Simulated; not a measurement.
The input:

```
crystal:
  lattice:
    - [-1.62615, 1.62615, 2.47395]
    - [1.62615, -1.62615, 2.47395]
    - [1.62615, 1.62615, -2.47395]
  atoms:
    - { symbol: In, position: [0.0, 0.0, 0.0] }
kpoints:
  mp_grid: { grid: [12, 12, 14] }
  band_path:
    path:
      - [0.0, 0.0, 0.0]
      - [0.0, 0.0, 0.5]
      - [0.25, 0.25, 0.25]
      - [0.0, 0.5, 0.0]
      - [0.0, 0.0, 0.0]
      - [0.5, 0.5, -0.5]
      - [0.3580138334, 0.6419861666, -0.3580138334]
      - [-0.3580138334, 0.3580138334, 0.3580138334]
      - [0.0, 0.0, 0.0]
    npoints: 14
scf:
  occupations: { method: fermi_dirac, width: 0.05 }
hamiltonian:
  xc: lda
  pseudopotentials: { kind: paw }
output:
  forces: true
  stress: true
  eigenvalues: true
  efg: { contact_densities: true }
  populations: true
  bader: true
  dos: { projected: true, de: 0.2, e_range: [-14, 8] }
  write_density: true
  write_potential: true
  elf: true
  volumetric_format: npy
```

Launched with:
```bash
dft run input.yaml --threads 1 --pin off --max-ram 3072MiB --backend cpu --events-out ev --progress --plain --runs-dir out
```

What will the band structure and density of states look like? The path is Γ–X–P–N–Γ–M–S–S0–Γ.

A metal: 2 bands cross the Fermi level along this path. The density of states at the Fermi level is about 0.41 per eV and cell (mean within 0.25 eV). By projected weight, the states within 0.3 eV of the Fermi level are In 5p (65 %) and In 5s (35 %).

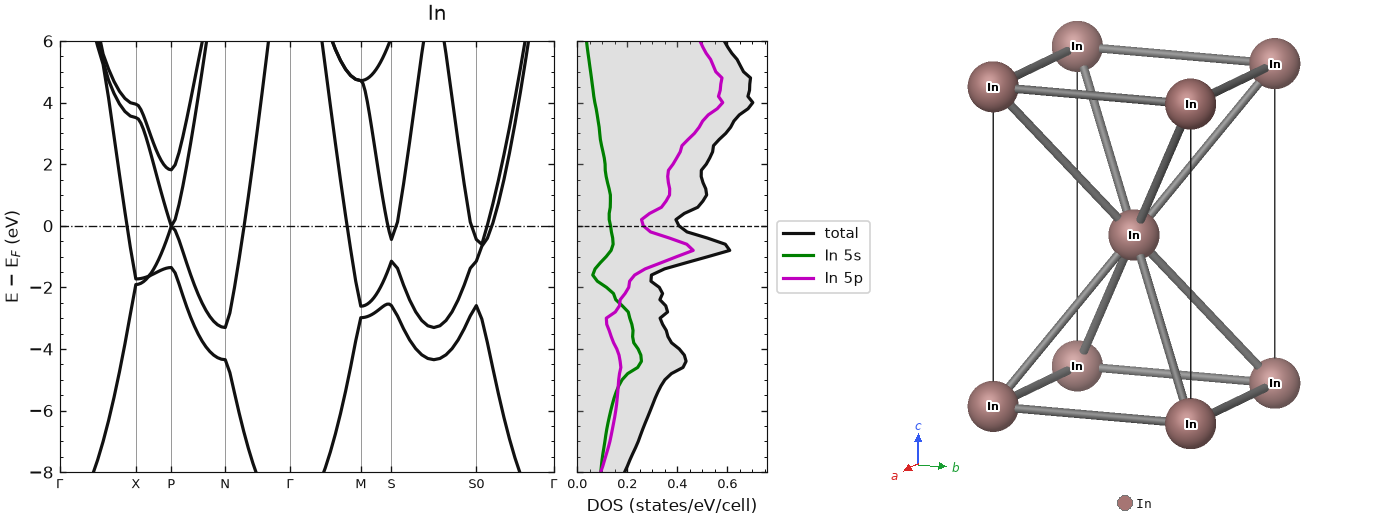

Band structure and density of states, beside the structure. Energies are counted from the Fermi level. The path runs straight from each named point to the next. The partial curves are projected on Löwdin-orthogonalised atomic shells.

Timing: the run behind this took 16 s on one thread of Intel Xeon Platinum 8488C (Sapphire Rapids), with a peak memory of 0.51 GiB. The host was shared, and the program was a development build.
